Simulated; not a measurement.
Band-structure calculation of Se

System: Se (3 atoms in the cell).
Method: DFT, PBE, all-electron LAPW, scalar-relativistic, no spin polarisation.

The structure derives from an entry of the Crystallography Open Database. It belongs to a series of runs on one base structure; here: equal xx and yy strain of +1 %. Figures and captions count atoms from 1; the log counts them from 0 in places.

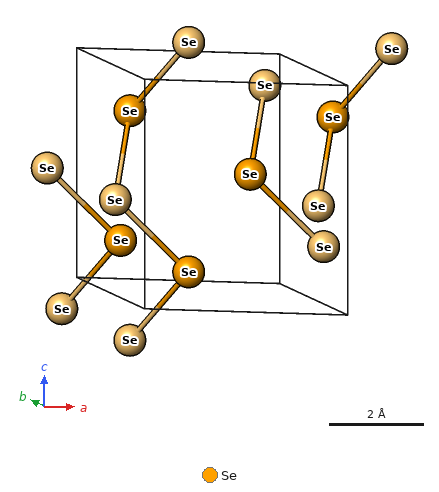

Figure 1. The structure as given in the input (ball-and-stick view of the cell of the calculation, seen slightly off an axis; neighbours outside the cell are drawn fainter).

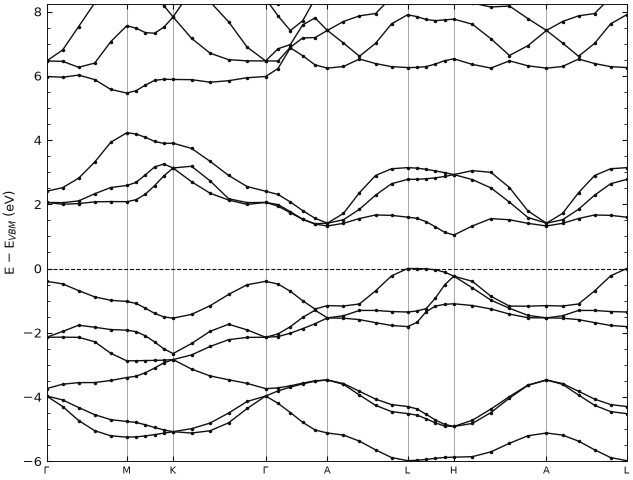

Figure 2. Band structure along Γ–M–K–Γ–A–L–H–A–L, with energies from the valence-band top. There is a gap of 1.04 eV on this path, indirect, from L to H.

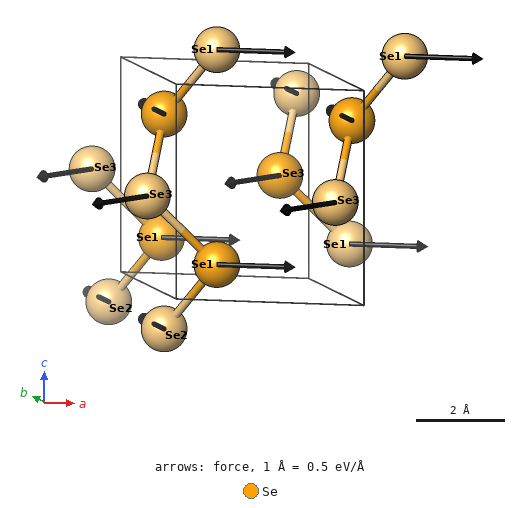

Figure 3. Forces on the atoms as black arrows (ball-and-stick view of the cell of the calculation, seen slightly off an axis; neighbours outside the cell are drawn fainter; atoms are numbered from 1 in the order of the input). The largest act on all 3 Se atoms (0.92 eV/Å). The geometry is not a stationary point of this energy.

These pictures come from the run below.

Input file
```yaml
crystal:
  lattice:
    - [4.3987213744, 0.0, 0.0]
    - [-2.1993606872, 3.8094044544, 0.0]
    - [0.0, 0.0, 4.94945]
  atoms:
    - { symbol: Se, position: [0.217, 0.0, 0.1666666667] }
    - { symbol: Se, position: [0.0, 0.217, 0.8333333333] }
    - { symbol: Se, position: [0.783, 0.783, 0.5] }
kpoints:
  mp_grid: { grid: [8, 8, 6] }
  band_path:
    path:
      - [0.0, 0.0, 0.0]
      - [0.5, 0.0, 0.0]
      - [0.3333333333, 0.3333333333, 0.0]
      - [0.0, 0.0, 0.0]
      - [0.0, 0.0, 0.5]
      - [0.5, 0.0, 0.5]
      - [0.3333333333, 0.3333333333, 0.5]
      - [0.0, 0.0, 0.5]
      - [0.5, 0.0, 0.5]
    npoints: 5
scf:
  occupations: { method: fermi_dirac, width: 0.03 }
hamiltonian:
  xc: pbe
  pseudopotentials: { kind: all_electron, lapw: { basis_error: 0.0005 } }
output:
  forces: true
  stress: true
  eigenvalues: true
```

Launch command:
```bash
dft run input.yaml --threads 1 --pin off --max-ram 4096MiB --backend cpu --events-out ev --progress --plain --runs-dir out
```

The program's output
```
LAPW: plane waves up to 9.836 Å⁻¹, error target 5.0e-4 eV per atom; small_component_spin mean_spin; Se in spheres of 1.168 Å, 24 of its electrons in bands, Dirac shells [] (how accurate: hamiltonian.pseudopotentials.lapw.basis_error, Limitations)
Engine: dft, x86_64-unknown-linux-gnu
Pseudopotentials: kind: all_electron
Pseudopotential: Se, LAPW, valence charge 24, lapw/all_electron/scalar/gaussian/Se, Koelling and Harmon's equation, gaussian nucleus
Functional definition: PBE
  parameter kappa = 0.804
  parameter beta = 0.06672455060314922
  exchange = pbe_x(kappa = kappa, mu = beta*pi^2/3)
  correlation = pbe_c(beta = beta)
Crystal: 3 atoms, lattice volume = 82.936 Å³
Basis set: ecut = 368.57345679964163 eV, 1299 PW (Γ), exchange–correlation at level 2
Bands: 44, of which v1, the nominal top of the filled ones, is band 36 counted from 1 (35 counted from 0)
Symmetry: 6 space group operations
Space group: P3221 (ITA 154), of the structure as read, at distance tolerance 4.4e-5 Å
k-points: 50 of 384 (time reversal used)
Non-local potential: Se, projectors of the file, none
Initial density: superposition of atomic densities (chi_scale 0.1, normalization cell)
Initial wavefunctions: plane waves of lowest kinetic energy (no species holds an atomic orbital)
Functional: x = pbe(κ = 0.804, μ = 0.2195149727645171), c = pbe(β = 0.06672455060314922)
iter 1 solved again at ethr=3.74e-4 eV; its pass at ethr=1.00e-1 eV (dr2=2.69e-1 eV) is discarded
SCF iter   1: F=—  HF=-198376.983737 eV  |F-HF|=—  |Δ(HF+E_count)|=         —  Δρ=2.14e-2  dr2=2.69e-1  ethr=3.74e-4  ⟨swp⟩=2.5  Hψ=13716  notcnv=0
preconditioner: auto → Resta (q_TF=auto, 2.665 Å⁻¹)  ε∞=3.0  [insulator: Δε(μ)=1.268 eV  Ē_g=12.371 eV  σ=0.030 eV  W_gap=1.00  n_scr=22 (ndim 8)  ℏωp=17.3 eV  f_vac=0.197  D(μ)=0.00/eV (n_scr^D=0)  ε∞_Penn≈3.0]
SCF iter   2: F=—  HF=-198376.923323 eV  |F-HF|=—  |Δ(HF+E_count)|=   6.04e-2  Δρ=1.20e-2  dr2=9.18e-2  ethr=3.73e-4  ⟨swp⟩=2.0  Hψ=6350  notcnv=0
iter 3 solved again at ethr=4.03e-6 eV; its pass at ethr=1.28e-4 eV (dr2=2.90e-3 eV) is discarded
SCF iter   3: F=—  HF=-198376.911098 eV  |F-HF|=—  |Δ(HF+E_count)|=   1.22e-2  Δρ=1.86e-3  dr2=2.88e-3  ethr=4.03e-6  ⟨swp⟩=2.0  Hψ=10800  notcnv=0
SCF iter   4: F=—  HF=-198376.915163 eV  |F-HF|=—  |Δ(HF+E_count)|=         —  Δρ=5.22e-4  dr2=3.22e-4  ethr=4.00e-6  ⟨swp⟩=2.1  Hψ=6011  notcnv=0
the basis was enlarged: its passes take 744.1 KiB over the memory plan, 1 of 1 planned eigensolver slots
SCF iter   5: F=—  HF=-198376.915147 eV  |F-HF|=—  |Δ(HF+E_count)|=   1.56e-5  Δρ=1.97e-4  dr2=4.12e-5  ethr=4.48e-7  ⟨swp⟩=3.0  Hψ=6404  notcnv=0
SCF iter   6: F=—  HF=-198376.915198 eV  |F-HF|=—  |Δ(HF+E_count)|=   5.05e-5  Δρ=7.36e-5  dr2=6.30e-6  ethr=5.73e-8  ⟨swp⟩=3.0  Hψ=6308  notcnv=0
SCF iter   7: F=—  HF=-198376.915202 eV  |F-HF|=—  |Δ(HF+E_count)|=   3.60e-6  Δρ=4.22e-5  dr2=1.83e-6  ethr=8.75e-9  ⟨swp⟩=3.0  Hψ=6239  notcnv=0
SCF iter   8: F=—  HF=-198376.915207 eV  |F-HF|=—  |Δ(HF+E_count)|=   5.03e-6  Δρ=1.00e-5  dr2=1.12e-7  ethr=2.54e-9  ⟨swp⟩=3.0  Hψ=6389  notcnv=0
SCF iter   9: F=-198376.915207 eV  HF=-198376.915207 eV  |F-HF|=6.00e-9  |Δ(HF+E_count)|=   3.16e-7  Δρ=2.11e-6  dr2=4.07e-9  ethr=1.56e-10  ⟨swp⟩=3.0  Hψ=6394  notcnv=0
SCF 1 converged in 9 iterations: F = -198376.915207 eV  dr2 = 4.07e-9
NSCF: frozen V_eff on 41 k-points
SCF converged after 9 iterations
Free energy (F): -198376.915207 eV
Harris-Foulkes:  -198376.915207 eV  (|F-HF|=6.00e-9)
Internal energy: -198376.915207 eV  (E = F + TS)
E sigma→0 (E₀):  -198376.915207 eV
Fermi energy:    7.815844 eV
--- Per-component energies (eV) ---
  E_band       = -4948.393274
  E_kinetic    = 203084.827997
  E_xc         = -7185.994202
  E_electrostatic = -394275.749001  (all electrons and nuclei)
  E_smearing   = -0.000000  (= −TS)
  E_closure    = 0.000000  (closes the sum)
  E_atoms      = -198366.516022  (free atoms, spherical and without spin; not in F)
  Σ components = -198376.915207   (vs F -198376.915207, Δ=0.00e0)
  Basis errors (estimates in eV, not in F): energy 2.8e-4 per atom: plane waves 2.6e-4 (1.5e-4 summed), levels above the bands 1.5e-121, relativity 5.8e-8, radial functions 1.7e-5, core shells 1.7e-10; eigenvalues (radial functions only) 2.4e-7; not estimated: angular momenta, meshes, grids; target (lapw.basis_error) 5.0e-4; muffin-tin radii Se 1.168 Å
--- Forces (eV/Å), atoms counted from 1 ---
  atom   1  Se     0.92368247     0.00000000     0.00000000
  atom   2  Se    -0.46184123     0.79993248    -0.00000000
  atom   3  Se    -0.46184123    -0.79993248    -0.00000000
  max |Σ_I F_I| component: 1.11e-16 eV/Å
--- Stress (GPa, compression-positive) ---
        3.661999      -0.000000       0.000000
        0.000000       3.661999      -0.000000
        0.000000       0.000000       5.970049
  P = ⅓ Tr σ = 4.4313 GPa (44.313 kbar)
--- Band table (eV; the first three rows and the last of 50) ---
  k-point 0: bands = ["-201.1661", "-201.1657", "-201.1657", "-140.7457", "-140.7457", "-140.7423", "-140.6818", "-140.6798", "-140.6798", "-140.4713", "-140.4713", "-140.4712", "-41.0163", "-41.0163", "-40.9726", "-40.9631", "-40.9631", "-40.9091", "-40.8081", "-40.8018", "-40.8018", "-40.7556", "-40.7556", "-40.7516", "-40.7347", "-40.7039", "-40.7039", "-8.7661", "-4.5379", "-4.5379", "3.2706", "3.2706", "3.5003", "5.0997", "5.0997", "6.8405", "9.2977", "9.2977", "9.6462", "13.2179", "13.7027", "13.7027", "15.6389", "15.9828"]
  k-point 1: bands = ["-201.1661", "-201.1657", "-201.1656", "-140.7463", "-140.7450", "-140.7425", "-140.6818", "-140.6803", "-140.6795", "-140.4713", "-140.4713", "-140.4712", "-41.0271", "-41.0035", "-40.9734", "-40.9678", "-40.9564", "-40.9128", "-40.8080", "-40.8040", "-40.7996", "-40.7569", "-40.7543", "-40.7517", "-40.7328", "-40.7085", "-40.7008", "-8.6317", "-5.6755", "-3.4238", "2.8556", "3.5106", "3.5626", "5.1860", "5.3425", "6.6187", "9.0476", "9.0931", "9.3973", "13.8646", "13.9464", "14.2575", "14.7748", "15.3959"]
  k-point 2: bands = ["-201.1660", "-201.1658", "-201.1655", "-140.7467", "-140.7442", "-140.7429", "-140.6815", "-140.6807", "-140.6793", "-140.4713", "-140.4713", "-140.4712", "-41.0343", "-40.9912", "-40.9763", "-40.9706", "-40.9472", "-40.9227", "-40.8076", "-40.8058", "-40.7979", "-40.7579", "-40.7532", "-40.7520", "-40.7277", "-40.7143", "-40.6989", "-8.2332", "-6.7169", "-2.5272", "2.3615", "3.6798", "3.6997", "5.4185", "5.8156", "6.1340", "8.7096", "8.7151", "8.9572", "13.7522", "14.3978", "15.0565", "15.2401", "15.4907"]
  k-point 49: bands = ["-201.1659", "-201.1659", "-201.1655", "-140.7468", "-140.7435", "-140.7435", "-140.6812", "-140.6812", "-140.6792", "-140.4713", "-140.4713", "-140.4713", "-41.0367", "-40.9817", "-40.9817", "-40.9715", "-40.9353", "-40.9353", "-40.8070", "-40.8070", "-40.7972", "-40.7586", "-40.7523", "-40.7523", "-40.7219", "-40.7218", "-40.6971", "-7.2573", "-7.2129", "-3.1909", "1.3527", "2.3555", "2.4161", "6.1142", "6.6349", "7.1491", "8.4078", "10.0937", "10.2388", "13.6857", "14.9720", "15.8098", "16.0647", "17.4904"]
```

Key numbers

| quantity | value |
| --- | --- |
| outcome | converged |
| space group (tolerance 0.01 Å) | P3₂21 (154) |
| electrons in bands | 72 |
| free energy | −198376.9152 eV |
| Fermi energy | 7.816 eV |
| gap on the k-point mesh | 1.17 eV |
| pressure | 4.43 GPa |
| largest force (length of the vector) | 0.924 eV/Å |
| hardware | 1 thread of Intel Xeon (Sapphire Rapids), 64 GiB of memory available, shared host |
| wall time | 75 s |
| peak memory | 0.54 GiB |
